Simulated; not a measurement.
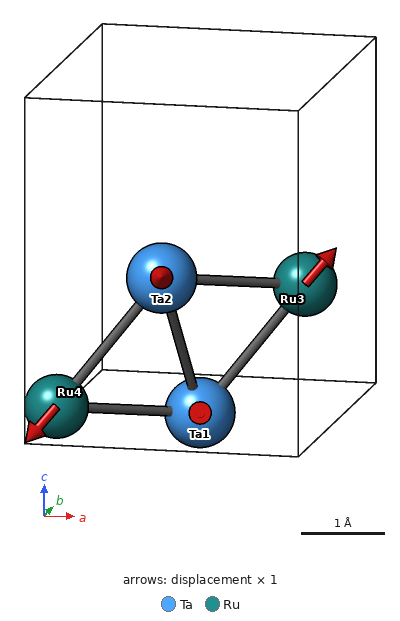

This is a relaxation of a crystal of TaRu (set up in P-1). The starting structure is drawn; red arrows show the displacements (the part carried along by the change of the cell is left out), at their true length.

A ball-and-stick model of the cell of the calculation, seen slightly off an axis.

Case: a zone-boundary wave of random shape, sigma 0.25 Å; relaxed back.

These are results of an electronic-structure code, DFT PBEsol, scalar-relativistic, plane waves, PAW, not measurements.

Input file:
```yaml
crystal:
  lattice:
    - [0.0, 0.0, -3.3872292738]
    - [3.0234565511, 3.0234565511, 0.0]
    - [3.0234565511, -3.0234565511, 0.0]
  atoms:
    - { symbol: Ta, position: [0.5312262011, 0.3862548497, 0.0275660944] }
    - { symbol: Ta, position: [0.4687737989, 0.1137451503, 0.4724339056] }
    - { symbol: Ru, position: [-0.0989276672, 0.4362549379, 0.401894259] }
    - { symbol: Ru, position: [0.0989276672, 0.0637450621, 0.098105741] }
basis:
  ecutwfc: 420
kpoints:
  mp_grid: { grid: [10, 8, 8] }
hamiltonian:
  xc: pbesol
scf:
  occupations: { method: gaussian, width: 0.15 }
output:
  forces: true
  stress: true
  eigenvalues: true
relax:
  adjacent_minimum: "off"
  f_tol: 0.01
  max_steps: 80
  cell: { stress_tol: 0.1 }
```

Run as
```bash
dft run input.yaml --threads 1 --pin off --max-ram 2560MiB --backend cpu --events-out ev --progress --plain --runs-dir out
```

**What did the optimiser do to the structure, and how much energy did it gain?**

The largest moves relative to the cell, 0.60 Å, are those of Ru3 and Ru4. Ru4 goes along [−3 −2 −3]. By element the largest moves are Ru 0.60 Å, Ta 0.51 Å. Cell: a 3.387 → 3.397 Å (+0.3 %), b = c 4.276 → 4.271 Å (−0.1 %). Volume +0.1 %. Some distances before and after: Ru3–Ru4 4.063 → 3.020 Å, Ta1–Ta2 3.919 → 3.020 Å, Ru3–Ru4 (another image) 2.162 → 3.020 Å, Ta1–Ta2 (another image) 2.241 → 3.020 Å. New near contacts form, among them: Ta1–Ru3 (3.43 → 2.73 Å), Ta1–Ru4 (3.49 → 2.73 Å), Ta1–Ta2 (3.65 → 3.02 Å), Ta1–Ta2 (3.92 → 3.02 Å). The space group (tolerance 0.01 Å) goes from P-1 (No. 2) to P4/mmm (No. 123). Over 7 accepted moves (8 points after the start) the energy falls by 4000 meV per atom. The largest force component goes from 23 to 0.00091 eV/Å. The pressure goes from 134.72 to −0.07 GPa. The SCF was repeated once at an unchanged geometry on a basis and grid sized afresh for the cell, which shifted the energy by less than 0.05 meV per atom at most.

Time and hardware: a run of the PBEsol cell relaxation behind this (4 atoms in its input) took 5.9 min of wall time on one thread of Arm Neoverse V1, with a peak memory of 0.73 GiB. The host was shared, so the time is rough. The program was a development build.
